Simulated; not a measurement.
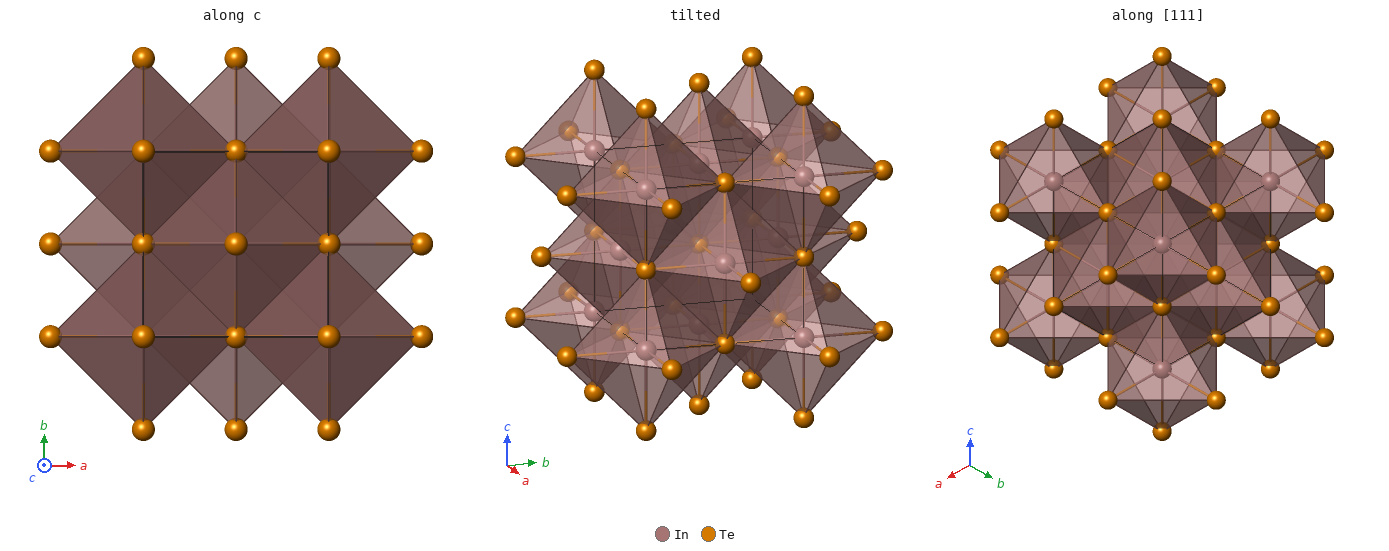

This polyhedral model is shown along the c axis, slightly off an axis and along [111]. One conventional unit cell is framed, with atoms on its boundary repeated. A few atoms beyond the faces are included. Cell: a = 6.024 Å, b = 6.024 Å, c = 6.024 Å, α = 90.00°, β = 90.00°, γ = 90.00°.

The stoichiometry is InTe. The lattice is face-centred cubic and the space group Fm-3m (No. 225). This arrangement goes by the name rock salt (NaCl type). It has 8 atoms to the cell (4 In, 4 Te). The polyhedra are InTe6 octahedra; they share corners and edges. Each In atom has six Te in an octahedral arrangement at about 3.0 Å around it. The neighbours of Te are six In in an octahedral arrangement at about 3.0 Å. The bonds build a three-dimensional framework.

Provenance: a structure based on an entry of the Crystallography Open Database. The cell was then strained or its atoms displaced on purpose. An electronic-structure calculation with the program was run on it.

At this level of theory the cell isn't at rest (compressed, at 7 GPa), so its distances can differ from those at equilibrium, the more so the softer the solid.

The PBE single point behind this (2 atoms in its input) took 6 s of wall time on one thread of Arm Neoverse V1. Launch command: `dft run input.yaml --threads 1 --pin off --max-ram 2560MiB --backend cpu --events-out ev --progress --plain --runs-dir out`. The host was shared, so the time is rough. The program was a development build.
